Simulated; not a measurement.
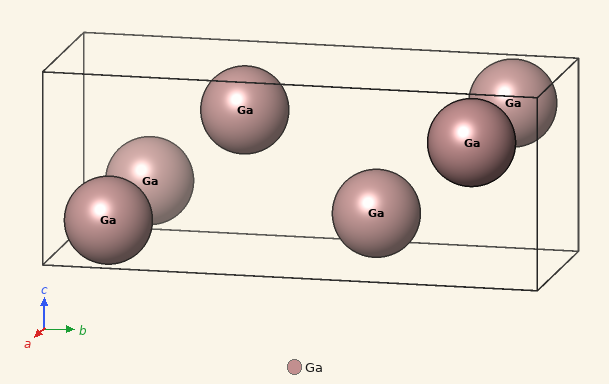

Structure drawing (spheres-only), viewed slightly off an axis. The box is the conventional unit cell; atoms on or close to its faces, edges and corners are drawn wherever they repeat.

How many atoms are there in one cell?

Answer. 4 (gallium), counting shared atoms by their share.

What kind of lattice is this?

Answer. Base-centred orthorhombic.

What is the Hermann-Mauguin symbol of the space group?

Answer. Cmcm (No. 63), with Ga on 4c.

It goes back to a structure based on an entry of the Crystallography Open Database. Earlier steps of the study may have refined or changed the cell and positions. The program was used for an electronic-structure calculation on it.

Time and hardware: the PBE single point behind this (2 atoms in its input) needed 1.3 s (wall time) on 2 threads of Intel Xeon 6975P-C (Granite Rapids), with a peak memory of 0.38 GiB. The host was shared, and the program was a development build.
